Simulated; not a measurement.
# Al$_{12}$Ga$_{3}$NiN$_{16}$ (cell charge +1, with a compensating background) (cell with a defect): what the fields show

```
CELL_PARAMETERS angstrom
-5.07943 0.00000 -5.45522
-5.08658 0.00000 5.45558
5.08300 6.30211 -0.00018
ATOMIC_POSITIONS crystal
Al 0.29429 0.46199 0.25284
Al 0.54291 0.71415 0.75397
Al 0.78895 0.96019 0.24603
Al 0.04145 0.20915 0.74716
Al 0.20534 0.04311 0.25206
Al 0.45669 0.29050 0.75275
Al 0.70394 0.53775 0.24725
Al 0.95328 0.79105 0.74794
Al 0.58447 0.91530 0.49968
Al 0.83222 0.16591 0.00000
Al 0.08479 0.41562 0.50032
Al 0.33368 0.66257 0.00000
Ni 0.91817 0.58279 0.00000
Ga 0.17085 0.83258 0.49945
Ga 0.41592 0.08252 0.00000
Ga 0.67139 0.33313 0.50055
N 0.36285 0.02907 0.50086
N 0.60988 0.27560 0.00000
N 0.86199 0.52821 0.49914
N 0.10895 0.77497 0.00000
N 0.48159 0.64745 0.25049
N 0.73000 0.89888 0.75052
N 0.97947 0.14835 0.24948
N 0.23110 0.39696 0.74951
N 0.88904 0.72739 0.24031
N 0.13865 0.98106 0.74760
N 0.39105 0.23346 0.25240
N 0.64873 0.48708 0.75969
N 0.02482 0.35473 0.00000
N 0.27772 0.60115 0.50165
N 0.52257 0.85066 0.00000
N 0.77607 0.09949 0.49835
```

Spin-polarised.

All numbers below come from DFT PBE, scalar-relativistic, plane waves, PAW.

The density is the valence pseudo-density of a PAW calculation; it isn't the true density close to the nuclei.

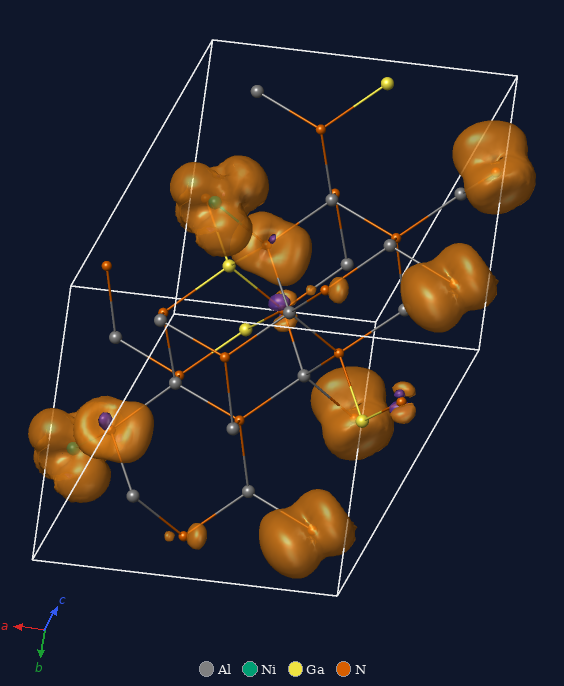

Figure 1. Isosurfaces of the spin density at +0.015 (orange) and −0.015 e/Å³ (purple), seen at an oblique angle. Sticks mark near contacts.

Describe the spin distribution.

The largest spin moments sit on Ni: +1.1 μB in one cell of 32 atoms, with smaller moments on other sites: N (up to +0.18 μB): with much of the spin spread outside that site. The cell of the calculation (32 atoms) carries 2.0 μB of net spin moment.

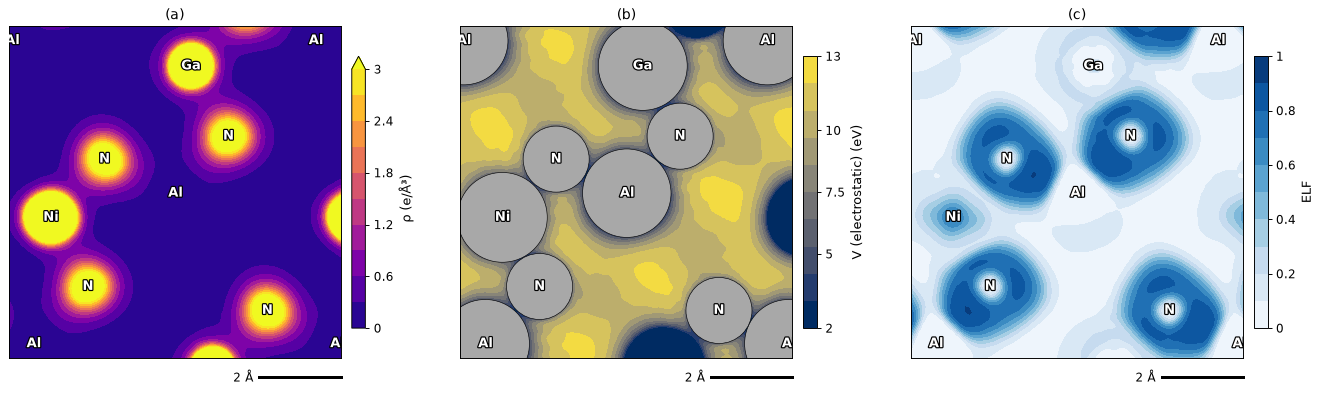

Figure 2. (a) valence electron density; (b) electrostatic potential energy of an electron; (c) ELF on the (001) plane of the calculation cell. Grey discs cover the atomic cores in the potential map.

What does the map show?

The section cuts through Al, Ni, Ga and N sites.
Al–N (1.90 Å): ρ is about 0.68 e/Å³ halfway; the ELF peaks at about 0.90 between the atoms: a shared but strongly polarised pair.
Ga–N (1.95 Å): ρ is about 0.72 e/Å³ halfway; the ELF peaks at about 0.85 in the valence shell of N, 0.7 Å from its nucleus, and is about 0.45 at the midpoint.
Al–N (1.94 Å): ρ is about 0.63 e/Å³ halfway; the ELF peaks at about 0.90 between the atoms; a shared but strongly polarised pair.
Ni–N (1.95 Å): ρ is about 0.74 e/Å³ halfway; the ELF peaks at about 0.80 in the valence shell of N, 0.7 Å from its nucleus, and is about 0.30 at the midpoint.
Between the atoms the lowest density in this plane is 0.03 e/Å³.
The features right at Ni lie inside the PAW spheres, where the map follows smoothed inner orbitals and isn't to be read closely.
Outside the cores the potential energy rises away from the atoms and is highest about 1.7 Å from the nearest atoms; its zero is arbitrary.

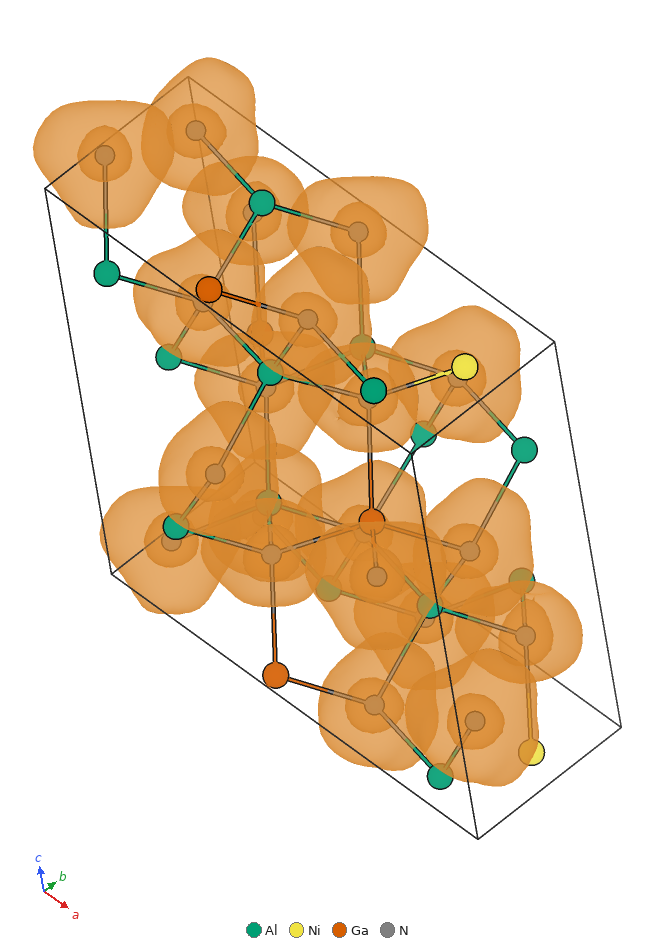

Figure 3. Isosurface of the electron localisation function at 0.7 (orange), seen slightly off an axis. Only the valence region is drawn (cores and ρ < 0.01 e/Å³ removed). Sticks mark near contacts.

Describe the localisation domains.

At this value the surface marks out 16 regions on N in which the atom's valence shell and bonds are merged, counted in one cell of 32 atoms. Any copies at cell faces, edges or corners count once. Profiles from the grid: Al–N (1.89 Å): the ELF peaks at about 0.90 between the atoms; a shared but strongly polarised pair. Ni–N (1.90 Å): the ELF peaks at about 0.80 in the valence shell of N, 0.6 Å from its nucleus, and is about 0.35 at the midpoint.

The PBE relaxation behind this (32 atoms in its input) took 70 s of wall time on 4 threads of Intel Xeon Platinum 8488C (Sapphire Rapids), with a peak memory of 1.2 GiB. Command: `dft run input.yaml --threads 4 --pin off --max-ram 10240MiB --backend cpu --events-out ev --progress --plain --runs-dir out`. The host was shared, and the program was a development build.
